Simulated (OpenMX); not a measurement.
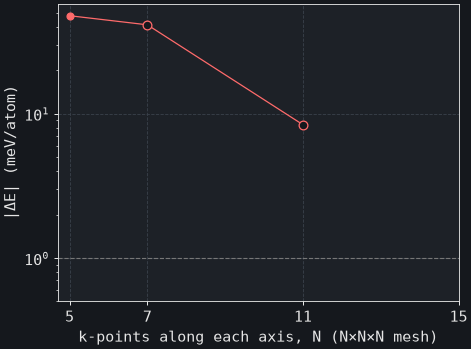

One cell, run at 4 values of the k-point mesh.
Al (P-1, 1 atom in the cell); OpenMX 3.8.5, Kohn-Sham DFT of a periodic cell, PBE, OpenMX 2013 PBE set; Fermi–Dirac smearing of 0.05 eV.
ΔE is the free energy less its value at the densest setting, 15×15×15.
Dashed lines or grey bands mark the tolerance: 1 meV/atom.
On logarithmic panels, open markers lie below the reference value and filled ones above.

From which setting is the free energy converged to 1 meV/atom?

The free energy at the last setting but one, 11×11×11, is still more than 1 meV/atom from the densest setting's value, so the scan doesn't show it converged. It is off by 48 meV/atom at 5×5×5, 41 meV/atom at 7×7×7 and 8.4 meV/atom at 11×11×11 (on both sides of it). The system is metallic at this level, and the Fermi surface makes the k-point sum converge slowly and unevenly.

Cost: 4 timed runs behind this (PBE single point) took 12 to 20 s of wall time each, on one thread of Arm Neoverse V1 or Arm Neoverse V2. Launch command: `openmx Al.dat -nt 1 > Al.std`. The hosts were shared with other jobs.
